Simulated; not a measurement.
The calculation's input:

```
crystal:
  lattice:
    - [-1.5776634096, 1.5776634096, 4.1512701384]
    - [1.5776634096, -1.5776634096, 4.1512701384]
    - [1.5776634096, 1.5776634096, -4.1512701384]
  atoms:
    - { symbol: Al, position: [0.33866814, 0.33866814, 0.0] }
    - { symbol: Al, position: [0.66133186, 0.66133186, 0.0] }
    - { symbol: Os, position: [0.0, 0.0, 0.0] }
basis:
  ecutwfc: 500
  fft_grid_basis: typed
kpoints:
  mp_grid: { grid: [16, 16, 16] }
hamiltonian:
  xc: lda
scf:
  occupations: { method: gaussian, width: 0.05 }
  n_extra_bands: 6
output:
  forces: true
  stress: false
  eigenvalues: true
  bader: false
  write_density: false
  volumetric_format: npy
  band_densities:
    - { e_range: [-0.75, -0.14] }
    - { e_range: [0.14, 0.75] }
    - { e_range: [-11.68, -7.82] }
    - { e_range: [-7.82, -3.99] }
    - { e_range: [-11.69, -0.12] }
  dos:
    e_range: [-30, 8]
    de: 0.02
    method: { smearing: { sigma: 0.03, scheme: gaussian } }
    projected: { site_lists: { Al: [Al], Os: [Os] } }
checkpoint:
  read: start.run
  write: ck
  compress: false
  write_wavefunctions: false
  write_every: 100000
```

Command:

```sh
dft run input.yaml --threads 1 --pin off --max-ram 2560MiB --backend cpu --events-out ev --progress --plain --runs-dir out
```

The picture shows the conventional cell (a = 3.16 Å, b = 3.16 Å, c = 8.30 Å, α = 90.00°, β = 90.00°, γ = 90.00°).

Space group I4/mmm; the calculation finds a residual pressure of about −4 GPa at this fixed cell. Spin-orbit coupling, left out here, splits and shifts the levels of such heavy elements, by tenths of an eV up to several eV. The cell comes from a database of computed structures, not from a measurement.

Theory: DFT LDA, scalar-relativistic, plane waves, PAW.

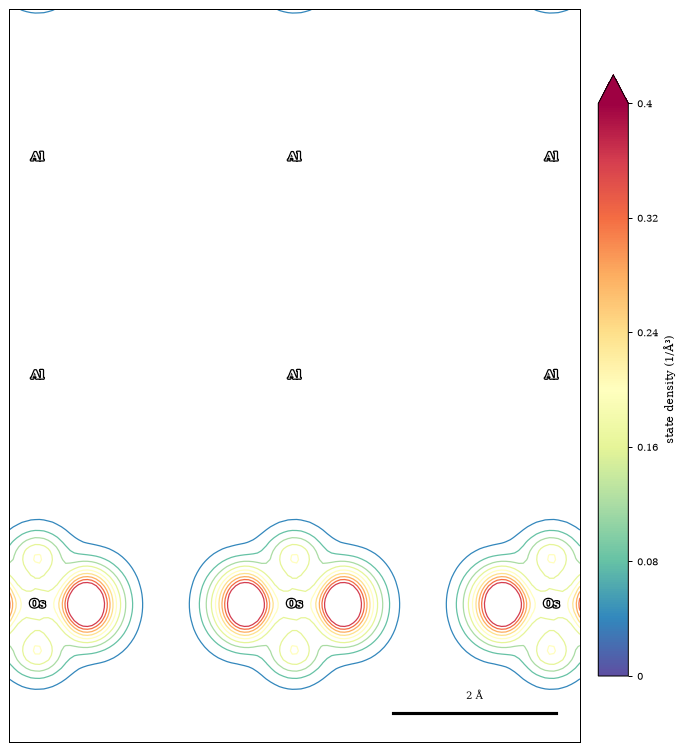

Al₂Os. Density of the Kohn–Sham states from +0.3 to +0.9 eV about the valence-band maximum (the bottom of the conduction band), scaled to one electron a cell: a map on the (010) plane of the conventional cell.

Core electrons are frozen (PAW), so the fields are smoothed inside the atomic spheres.

Which atoms and orbitals make up these states?

Answer. Löwdin projections on the PAW files' atomic orbitals give Os 5d (75 %) and Al 3p (20 %).
In space (atomic cells sized by Bader volumes) the density divides as Os about 85 % and Al about 15 %.

Cost: of two timed runs behind this (inputs of 3 atoms), the shorter took 19 s of wall time and the longer 55 s, on one thread of Arm Neoverse V1. The hosts were shared, so the times are rough. The program was a development build.
